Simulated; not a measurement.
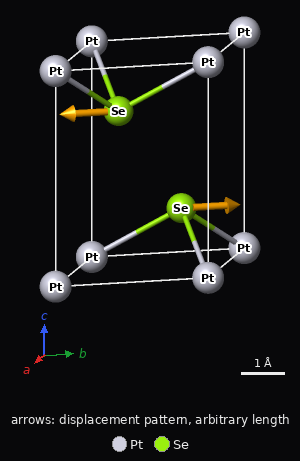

The lowest optical mode of a crystal of PtSe2 relaxed at −3 GPa, space group P-3m1 (No. 164), at the zone centre. The orange arrows are the displacements of the atoms (eigenvector over the root of the mass), of arbitrary overall length and sign. A ball-and-stick model of the cell of the calculation, seen slightly off an axis.

Computed with DFT LDA, scalar-relativistic, plane waves, PAW. Set-up: plane-wave cutoff 420 eV; k-point mesh 12 × 12 × 8; occupations fermi dirac; smearing width 0.15 eV; target pressure -3 GPa; no spin polarisation.

The frequencies depend somewhat on the k-mesh and the smearing.

> Is the structure stable against all modes at this point?

Yes: this softest mode has a real frequency, and so have all others here. That speaks for this wave vector alone: the rest of the zone isn't judged here. This is the E_g mode (doubly degenerate; one member of the set is drawn) at 4.90 THz, the lowest optical level, Raman-active by symmetry. The Pt atoms stay at rest; atoms of one kind move against one another, with no net shift of their sublattice.

Time and hardware: the LDA phonon run behind this took 4.8 min (wall time) on one thread of Intel Xeon Platinum 8259CL (Skylake/Cascade Lake), with a peak memory of 1.9 GiB. The command was `dft run input.yaml --threads 1 --pin off --max-ram 3072MiB --backend cpu --events-out ev --progress --plain --runs-dir out`. The host was shared, and the program was a development build.
